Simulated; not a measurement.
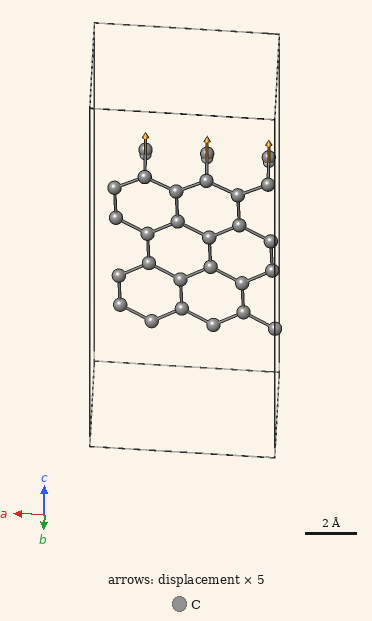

A constrained relaxation of a slab of composition C (cut from the P6/mmm phase). The starting structure is drawn faded, the final one solid; orange arrows show the displacements, 5 times their true length.

The picture is a ball-and-stick view of the 3 repeat of the cell, with the vacuum cut short, seen from a free direction.

Case: C over the place (0/6, 5/6) of the surface cell, its height relaxed. The slab is the (1 0 1) face of C with C on it. 8 atoms are held fixed.

Theory: DFT PBEsol, scalar-relativistic, plane waves, PAW.

Input
```yaml
crystal:
  lattice:
    - [2.4588140226, 0.0, 0.0]
    - [-1.2294070113, 8.7848638378, 0.0]
    - [0.0, 0.0, 25.8863084286]
  atoms:
    - { symbol: C, position: [0.039169795, 0.0783395899, 0.3283589092] }
    - { symbol: C, position: [0.5489622436, 0.0979244873, 0.3549610354] }
    - { symbol: C, position: [0.5685471411, 0.1370942823, 0.4081652878] }
    - { symbol: C, position: [0.0783395899, 0.1566791797, 0.4347674139] }
    - { symbol: C, position: [0.0983391528, 0.1966795219, 0.4884477367] }
    - { symbol: C, position: [0.6080958882, 0.2161929013, 0.5144630978] }
    - { symbol: C, position: [0.6288531168, 0.2577114228, 0.5695621573] }
    - { symbol: C, position: [0.1376152981, 0.275236241, 0.5927073799] }
    - { symbol: C, position: [0.1376152981, 1.1085695743, 0.6066143455] }
basis:
  ecutwfc: 420
kpoints:
  mp_grid: { grid: [12, 4, 1] }
hamiltonian:
  xc: pbesol
scf:
  occupations: { method: gaussian, width: 0.1 }
output:
  forces: true
  eigenvalues: true
  write_density: true
  write_potential: true
  elf: true
  volumetric_format: npy
relax:
  adjacent_minimum: "off"
  f_tol: 0.02
  max_steps: 25
  constraints: [{ sites: [0, 1, 2, 3, 4, 5, 6, 7] }, { site: 8, fix: xy }]
efield:
  axis: 3
  dipole_correction: true
  ramp_width: 0.04
```

Launched with:
```bash
dft run input.yaml --threads 2 --pin off --max-ram 5120MiB --backend cpu --events-out ev --progress --plain --runs-dir out
```

**What happened in the run?**

C9 moves most: 0.19 Å. The cell stays as it was. Some distances before and after: C8–C9 1.522 → 1.578 Å. Among the angles between lasting bonds that change: C7–C8–C9 82.8° → 86.1°, C7–C8–C9 96.6° → 99.5°. After 3 geometry steps the energy has fallen by 97.6 meV per cell of the calculation. The largest force component left free by the constraints goes from 0.97 to 0.00042 eV/Å.

Limits of the set-up: the periodic images lie only 2.5 Å apart, so the values are limited by the cell's size.

Time and hardware: the PBEsol relaxation behind this (9 atoms in its input) took 2.8 min of wall time on 2 threads of Intel Xeon at 2.5 GHz (Skylake/Cascade Lake), with a peak memory of 0.83 GiB. The host was shared, and the program was a development build.
